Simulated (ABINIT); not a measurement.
**Run report: InSe, geometry relaxation (part 1 of 4)**

InSe (R3m, 4 atoms in the cell), computed with Kohn-Sham DFT of a periodic cell, PBEsol, JTH PAW PBE v2.0 (ABINIT 10.8.3).

The structure derives from an entry of the Crystallography Open Database. The run did not end well.

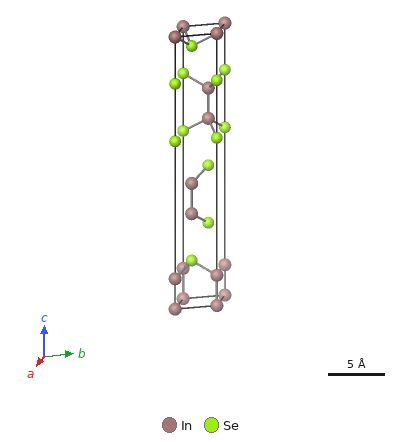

**Figure 1.** The input geometry (ball-and-stick view of the cell 3 times as large as that of the calculation, set on its symmetry axes, seen slightly off an axis). Near neighbours in the crystal (not all of them lie inside the picture): In has 1 In at 2.82 Å and 3 Se at 2.63 to 2.64 Å; Se has 3 In at 2.63 to 2.64 Å.

### Input file
```
pp_dirpath "./"
pseudos "In.GGA_PBE-JTH.xml, Se.GGA_PBE-JTH.xml"

acell 16.5355823142 16.5355823142 16.5355823142
rprim
     0.2285648112     0.1319619553     0.9645435031
    -0.2285648112     0.1319619553     0.9645435031
     0.0000000000    -0.2639239105     0.9645435031
ntypat 2
znucl 49 34
natom 4
typat 1 1 2 2
xred
     0.8886000000     0.8886000000     0.8886000000
     0.0000000000     0.0000000000     0.0000000000
     0.1719000000     0.1719000000     0.1719000000
     0.3835000000     0.3835000000     0.3835000000
chkprim 0
chksymtnons 0
tolsym 1.0e-6

ecut 22.0
pawecutdg 44.0
pawxcdev 0
pawovlp -1

kptopt 1
ngkpt 4 4 4
nshiftk 1
shiftk 0.0 0.0 0.0

ixc -116133

nband 23
occopt 3
tsmear 0.00183747

nstep 100
tolvrs 1.0e-9

iomode 3
prtwf 0
prtden 0
prteig 0
prtebands 0
prtvol 2

ionmov 22
ntime 60
tolmxf 0.0005
optcell 2
dilatmx 1.08
ecutsm 0.5
```

Launched with:
```bash
abinit run.abi > log 2>&1
```

### What the program printed
```
.Version 10.8.3 of ABINIT
 Symmetries : space group R3 m (#160); Bravais hR (rhombohedral)
================================================================================
 Values of the parameters that define the memory need of the present run
     intxc =       0    ionmov =      22      iscf =      17    lmnmax =      18
     lnmax =       6     mgfft =      80  mpssoang =       3    mqgrid =    3001
     natom =       4  nloc_mem =       2    nspden =       1   nspinor =       1
    nsppol =       1      nsym =       6    n1xccc =       1    ntypat =       2
    occopt =       3   xclevel =       2
       mpw =        4920          nfft =      512000          nkpt =          13
 PAW method is used; the additional fine FFT grid is defined by:
   mgfftf=       108    nfftf =   1259712
================================================================================
================================================================================

--------------------------------------------------------------------------------
------------- Echo of variables that govern the present computation ------------
--------------------------------------------------------------------------------
 -outvars: echo values of preprocessed input variables --------
            acell      1.6535582314E+01  1.6535582314E+01  1.6535582314E+01 Bohr
              amu      1.14820000E+02  7.89600000E+01
          chkprim           0
      chksymtnons           0
          dilatmx      1.08000000E+00
             ecut      2.20000000E+01 Hartree
           ecutsm      5.00000000E-01 Hartree
           ionmov          22
              ixc     -116133
         kptrlatt        4    0    0      0    4    0      0    0    4
          kptrlen      3.02356180E+01
            natom           4
            nband          23
            ngfft          80      80      80
          ngfftdg         108     108     108
             nkpt          13
            nstep         100
             nsym           6
            ntime          60
           ntypat           2
           occopt           3
          optcell           2
        pawecutdg      4.40000000E+01 Hartree
          pawovlp     -1.0000000000E+00
         pawxcdev           0
           prtden           0
        prtebands           0
           prteig           0
           prtvol           2
            prtwf           0
            rprim      2.2856481120E-01  1.3196195530E-01  9.6454350310E-01
                      -2.2856481120E-01  1.3196195530E-01  9.6454350310E-01
                       0.0000000000E+00 -2.6392391050E-01  9.6454350310E-01
          spgroup         160
           tolmxf      5.00000000E-04
           tolsym      1.00000000E-06
           tolvrs      1.00000000E-09
           tsmear      1.83747000E-03 Hartree
            typat      1  1  2  2
           useylm           1
           xangst     -2.2728615750E-17  7.7754718341E-10  2.2499351984E+01
                       0.0000000000E+00  0.0000000000E+00  0.0000000000E+00
                       2.6997760039E-17  1.5041677894E-10  4.3525079969E+00
                      -1.5492483378E-16  3.3557200399E-10  9.7102199930E+00
            xcart     -4.2950858988E-17  1.4693512266E-09  4.2517613260E+01
                       0.0000000000E+00  0.0000000000E+00  0.0000000000E+00
                       5.1018372487E-17  2.8424651695E-10  8.2250480749E+00
                      -2.9276550595E-16  6.3413918307E-10  1.8349656409E+01
             xred      8.8860000000E-01  8.8860000000E-01  8.8860000000E-01
                       0.0000000000E+00  0.0000000000E+00  0.0000000000E+00
                       1.7190000000E-01  1.7190000000E-01  1.7190000000E-01
                       3.8350000000E-01  3.8350000000E-01  3.8350000000E-01
            znucl       49.00000   34.00000

================================================================================

 chkinp: Checking input parameters for consistency.

================================================================================
== DATASET  1 ==================================================================

--- !DatasetInfo
iteration_state: {dtset: 1, }
dimensions: {natom: 4, nkpt: 13, mband: 23, nsppol: 1, nspinor: 1, nspden: 1, mpw: 4920, }
cutoff_energies: {ecut:  22.0, pawecutdg:  44.0, }
electrons: {nelect:   3.80000000E+01, charge:   0.00000000E+00, occopt:   3.00000000E+00, tsmear:   1.83747000E-03, }
meta: {optdriver: 0, ionmov: 22, optcell: 2, iscf: 17, paral_kgb: 0, }
...

 Real(R)+Recip(G) space primitive vectors, cartesian coordinates (Bohr,Bohr^-1):
 R(1)=  3.7794522  2.1820678 15.9492885  G(1)=  0.1322943  0.0763802  0.0208996
 R(2)= -3.7794522  2.1820678 15.9492885  G(2)= -0.1322943  0.0763802  0.0208996
 R(3)=  0.0000000 -4.3641355 15.9492885  G(3)=  0.0000000 -0.1527603  0.0208996
 Unit cell volume ucvol=  7.8920470E+02 bohr^3
 Angles (23,13,12)=  2.64251818E+01  2.64251818E+01  2.64251818E+01 degrees

 Coarse grid specifications (used for wave-functions):

 getcut: wavevector=  0.0000  0.0000  0.0000  ngfft=  80  80  80
         ecut(hartree)=     25.661   => boxcut(ratio)=   2.12178

 Fine grid specifications (used for densities):

 getcut: wavevector=  0.0000  0.0000  0.0000  ngfft= 108 108 108
         ecut(hartree)=     51.322   => boxcut(ratio)=   2.02560

--- Pseudopotential description ------------------------------------------------
- pspini: atom type   1  psp file is ./In.GGA_PBE-JTH.xml
 Pseudopotential format is: paw10
 basis_size (lnmax)=  6 (lmn_size= 18), orbitals=   0   0   1   1   2   2
 Spheres core radius: rc_sph= 2.50644782
 Shapefunction is BESSEL type: shapef(r,l)=aa(1,l)*jl(q(1,l)*r)+aa(2,l)*jl(q(2,l)*r)
 Radius for shape functions =  1.40569481
 Compensation charge density is not taken into account in XC energy/potential

- pspini: atom type   2  psp file is ./Se.GGA_PBE-JTH.xml
 Pseudopotential format is: paw10
 basis_size (lnmax)=  4 (lmn_size=  8), orbitals=   0   0   1   1
 Spheres core radius: rc_sph= 2.21132333
 Shapefunction is BESSEL type: shapef(r,l)=aa(1,l)*jl(q(1,l)*r)+aa(2,l)*jl(q(2,l)*r)
 Radius for shape functions =  2.00656599
 Compensation charge density is not taken into account in XC energy/potential

   4.31998359E+03                                ecore*ucvol(ha*bohr**3)
--------------------------------------------------------------------------------

================================================================================

=== [ionmov=22] Limited-memory Broyden-Fletcher-Goldfarb-Shanno method
================================================================================

--- Iteration: ( 1/60) Internal Cycle: (1/1)
--------------------------------------------------------------------------------

---SELF-CONSISTENT-FIELD CONVERGENCE--------------------------------------------

--- !BeginCycle
iteration_state: {dtset: 1, itime: 1, icycle: 1, }
solver: {iscf: 17, nstep: 100, nline: 4, wfoptalg: 10, }
tolerances: {tolvrs: 1.00E-09, }
...

     iter   Etot(hartree)      deltaE(h)  residm     nres2
 ETOT  1  -135.14366799948    -1.351E+02 1.594E-01 2.906E+01
 ETOT  2  -135.31479359344    -1.711E-01 7.391E-03 1.047E+01
 ETOT  3  -135.31284661864     1.947E-03 7.807E-03 2.494E+00
 ETOT  4  -135.31227792679     5.687E-04 1.808E-03 8.125E-02
 ETOT  5  -135.31232241972    -4.449E-05 1.988E-03 5.984E-03
 ETOT  6  -135.31233115647    -8.737E-06 6.222E-04 1.084E-03
 ETOT  7  -135.31233240467    -1.248E-06 5.042E-04 1.396E-04
 ETOT  8  -135.31233283516    -4.305E-07 2.105E-04 1.252E-05
 ETOT  9  -135.31233285482    -1.966E-08 1.264E-04 3.992E-06
 ETOT 10  -135.31233285948    -4.669E-09 7.099E-05 4.563E-07
 ETOT 11  -135.31233285981    -3.238E-10 3.760E-05 1.153E-07
 ETOT 12  -135.31233285982    -1.023E-11 2.507E-05 3.477E-08
 ETOT 13  -135.31233285980     2.174E-11 1.371E-05 6.014E-09
 ETOT 14  -135.31233285979     5.627E-12 9.114E-06 1.509E-09
 ETOT 15  -135.31233285979     3.382E-12 5.074E-06 1.709E-10

 At SCF step   15       nres2   =  1.71E-10 < tolvrs=  1.00E-09 =>converged.

 Cartesian components of stress tensor (hartree/bohr^3)
  sigma(1 1)= -3.07196304E-05  sigma(3 2)= -2.38635404E-13
  sigma(2 2)= -3.07196297E-05  sigma(3 1)=  0.00000000E+00
  sigma(3 3)=  1.84133589E-05  sigma(2 1)=  0.00000000E+00

--- !ResultsGS
iteration_state: {dtset: 1, itime: 1, icycle: 1, }
comment   : Summary of ground state results
lattice_vectors:
- [  3.7794522,   2.1820678,  15.9492885, ]
- [ -3.7794522,   2.1820678,  15.9492885, ]
- [  0.0000000,  -4.3641355,  15.9492885, ]
lattice_lengths: [  16.53558,   16.53558,   16.53558, ]
lattice_angles: [ 26.425,  26.425,  26.425, ] # degrees, (23, 13, 12)
lattice_volume:   7.8920470E+02
convergence: {deltae:  3.382E-12, res2:  1.709E-10, residm:  5.074E-06, diffor: null, }
etotal    :  -1.35312333E+02
entropy   :   0.00000000E+00
fermie    :   8.24351746E-02
cartesian_stress_tensor: # hartree/bohr^3
- [ -3.07196304E-05,   0.00000000E+00,   0.00000000E+00, ]
- [  0.00000000E+00,  -3.07196297E-05,  -2.38635404E-13, ]
- [  0.00000000E+00,  -2.38635404E-13,   1.84133589E-05, ]
pressure_GPa:   4.2196E-01
xred      :
- [  8.8860E-01,   8.8860E-01,   8.8860E-01, In]
- [  0.0000E+00,   0.0000E+00,   0.0000E+00, In]
- [  1.7190E-01,   1.7190E-01,   1.7190E-01, Se]
- [  3.8350E-01,   3.8350E-01,   3.8350E-01, Se]
cartesian_forces: # hartree/bohr
- [ -3.79884370E-19,   9.76433853E-19,   5.84173556E-03, ]
- [ -9.81148224E-20,  -3.27353253E-18,  -5.50419089E-03, ]
- [  1.54997792E-20,   7.60758858E-19,  -2.05079330E-03, ]
- [  4.62499413E-19,   1.53633982E-18,   1.71324863E-03, ]
force_length_stats: {min:   1.71324863E-03, max:   5.84173556E-03, mean:   3.77749210E-03, }
...

 Integrated electronic density in atomic spheres:
 ------------------------------------------------
 Atom  Sphere_radius  Integrated_density
    1        2.50645         11.18343253
    2        2.50645         11.18087354
    3        2.21132          3.93985141
    4        2.21132          3.93831425

---OUTPUT-----------------------------------------------------------------------

 Cartesian coordinates (xcart) [bohr]
 -4.29508589878659E-17  1.46935122660878E-09  4.25176132596727E+01
  0.00000000000000E+00  0.00000000000000E+00  0.00000000000000E+00
  5.10183724865067E-17  2.84246516945771E-10  8.22504807487929E+00
 -2.92765505951315E-16  6.34139183072314E-10  1.83496564090530E+01
 Reduced coordinates (xred)
  8.88600000000000E-01  8.88600000000000E-01  8.88600000000000E-01
  0.00000000000000E+00  0.00000000000000E+00  0.00000000000000E+00
  1.71900000000000E-01  1.71900000000000E-01  1.71900000000000E-01
  3.83500000000000E-01  3.83500000000000E-01  3.83500000000000E-01
 Cartesian forces (fcart) [Ha/bohr]; max,rms= 5.84174E-03 2.44204E-03 (free atoms)
 -3.79884370226456E-19  9.76433853403588E-19  5.84173555758463E-03
 -9.81148223809881E-20 -3.27353253477492E-18 -5.50419088688888E-03
  1.54997792117927E-20  7.60758858397737E-19 -2.05079330352049E-03
  4.62499413395652E-19  1.53633982297359E-18  1.71324863282474E-03
 Gradient of E wrt nuclear positions in reduced coordinates (gred)
 -9.31715256968496E-02 -9.31715256968496E-02 -9.31715256968496E-02
  8.77879283652773E-02  8.77879283652773E-02  8.77879283652773E-02
  3.27086940335399E-02  3.27086940335399E-02  3.27086940335399E-02
 -2.73250967019676E-02 -2.73250967019676E-02 -2.73250967019676E-02
 Scale of Primitive Cell (acell) [bohr]
  1.65355823142000E+01  1.65355823142000E+01  1.65355823142000E+01
 Real space primitive translations (rprimd) [bohr]
  3.77945224972718E+00  2.18206777420593E+00  1.59492884911369E+01
 -3.77945224972718E+00  2.18206777420593E+00  1.59492884911369E+01
  0.00000000000000E+00 -4.36413554675830E+00  1.59492884911369E+01
 Unitary Cell Volume (ucvol) [Bohr^3]=  7.89204698536987E+02
 Angles (23,13,12)= [degrees]
  2.64251818059160E+01  2.64251818059160E+01  2.64251818067611E+01
 Lengths [Bohr]
  1.65355823136867E+01  1.65355823136867E+01  1.65355823134231E+01
 Stress tensor in cartesian coordinates (strten) [Ha/bohr^3]
 -3.07196303761777E-05  0.00000000000000E+00  0.00000000000000E+00
  0.00000000000000E+00 -3.07196296510026E-05 -2.38635404111488E-13
  0.00000000000000E+00 -2.38635404111488E-13  1.84133588570674E-05
 Total energy (etotal) [Ha]= -1.35312332859788E+02

--- Iteration: ( 2/60) Internal Cycle: (1/1)
--------------------------------------------------------------------------------

---SELF-CONSISTENT-FIELD CONVERGENCE--------------------------------------------

--- !BeginCycle
iteration_state: {dtset: 1, itime: 2, icycle: 1, }
solver: {iscf: 17, nstep: 100, nline: 4, wfoptalg: 10, }
tolerances: {tolvrs: 1.00E-09, }
...

     iter   Etot(hartree)      deltaE(h)  residm     nres2
 ETOT  1  -135.32298831830    -1.353E+02 1.106E-04 1.418E+01
 ETOT  2  -135.31223900234     1.075E-02 9.573E-06 1.209E+00
 ETOT  3  -135.31132638559     9.126E-04 1.322E-05 6.305E-02
 ETOT  4  -135.31132261132     3.774E-06 2.289E-06 1.189E-02
 ETOT  5  -135.31132925779    -6.646E-06 3.920E-07 2.149E-03
 ETOT  6  -135.31133186643    -2.609E-06 2.054E-07 5.370E-04
 ETOT  7  -135.31133331512    -1.449E-06 4.002E-08 6.117E-05
 ETOT  8  -135.31133358793    -2.728E-07 3.788E-08 5.270E-06
 ETOT  9  -135.31133360542    -1.749E-08 2.634E-08 1.710E-06
 ETOT 10  -135.31133360545    -2.385E-11 6.605E-09 5.055E-07
 ETOT 11  -135.31133360721    -1.770E-09 7.246E-09 8.155E-08
 ETOT 12  -135.31133360723    -1.214E-11 3.450E-09 1.916E-08
 ETOT 13  -135.31133360725    -2.339E-11 4.452E-09 3.149E-09
 ETOT 14  -135.31133360725    -2.586E-12 5.641E-09 6.904E-10

 At SCF step   14       nres2   =  6.90E-10 < tolvrs=  1.00E-09 =>converged.

 Cartesian components of stress tensor (hartree/bohr^3)
  sigma(1 1)=  2.24212919E-05  sigma(3 2)= -2.39852805E-13
  sigma(2 2)=  2.24212927E-05  sigma(3 1)=  0.00000000E+00
  sigma(3 3)=  5.58802188E-06  sigma(2 1)=  0.00000000E+00

--- !ResultsGS
iteration_state: {dtset: 1, itime: 2, icycle: 1, }
comment   : Summary of ground state results
lattice_vectors:
- [  3.7829354,   2.1840787,  15.9404781, ]
- [ -3.7829354,   2.1840787,  15.9404781, ]
- [  0.0000000,  -4.3681575,  15.9404781, ]
lattice_lengths: [  16.52815,   16.52815,   16.52815, ]
lattice_angles: [ 26.462,  26.462,  26.462, ] # degrees, (23, 13, 12)
lattice_volume:   7.9022325E+02
convergence: {deltae: -2.586E-12, res2:  6.904E-10, residm:  5.641E-09, diffor: null, }
etotal    :  -1.35311334E+02
entropy   :   0.00000000E+00
fermie    :   8.02623932E-02
cartesian_stress_tensor: # hartree/bohr^3
- [  2.24212919E-05,   0.00000000E+00,   0.00000000E+00, ]
- [  0.00000000E+00,   2.24212927E-05,  -2.39852805E-13, ]
- [  0.00000000E+00,  -2.39852805E-13,   5.58802188E-06, ]
pressure_GPa:  -4.9457E-01
xred      :
- [  8.9081E-01,   8.9081E-01,   8.9081E-01, In]
- [ -2.0869E-03,  -2.0869E-03,  -2.0869E-03, In]
- [  1.7112E-01,   1.7112E-01,   1.7112E-01, Se]
- [  3.8415E-01,   3.8415E-01,   3.8415E-01, Se]
cartesian_forces: # hartree/bohr
- [  7.83349408E-18,  -1.80620926E-18,  -1.45809279E-02, ]
- [ -7.13576519E-18,   4.19600958E-18,   1.40687197E-02, ]
- [ -4.82694330E-18,  -2.79492849E-18,   7.50590932E-03, ]
- [  4.12921441E-18,   4.05128167E-19,  -6.99370105E-03, ]
force_length_stats: {min:   6.99370105E-03, max:   1.45809279E-02, mean:   1.07873145E-02, }
...

 Integrated electronic density in atomic spheres:
 ------------------------------------------------
 Atom  Sphere_radius  Integrated_density
    1        2.50645         11.17859524
    2        2.50645         11.17934424
    3        2.21132          3.91636002
    4        2.21132          3.91738046

---OUTPUT-----------------------------------------------------------------------
```

Timing: the PBEsol cell relaxation behind this (4 atoms in its input) was stopped at its time limit after 36 min of wall time on one thread of AMD EPYC 7R43 (Zen 3). The host was shared with other jobs, which can slow a run.
